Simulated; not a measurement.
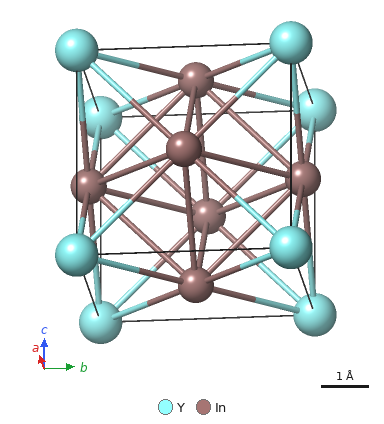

Drawn in the ball-and-stick manner and seen from a general direction. Atoms at the boundary of the conventional unit cell (the box) are drawn once for each face, edge or corner they touch. Cell: a = 4.615 Å, b = 4.615 Å, c = 4.615 Å, α = 90.00°, β = 90.00°, γ = 90.00°.

Formula: YIn$_{3}$. The symmetry is that of Pm-3m (No. 221), on a primitive cubic lattice. Among the common structure types it is Cu₃Au (L1₂) type. It has 4 atoms to the cell (1 Y, 3 In). The coordination shell of Y holds twelve In in a cuboctahedral arrangement at about 3.3 Å. Each In atom has eight In and four Y in a cuboctahedral arrangement (about 3.3 Å to In, 3.3 Å to Y) around it. The bonds build a three-dimensional framework.

The starting point was a structure as deposited in the Crystallography Open Database. The cell was then strained or its atoms displaced on purpose. It was the input of a calculation with the program.

Time and hardware: the run behind this (4 atoms in its input) took 42 s of wall time on one thread of Arm Neoverse V2, with a peak memory of 0.48 GiB. The host was shared, so the time is rough. The program was a development build.
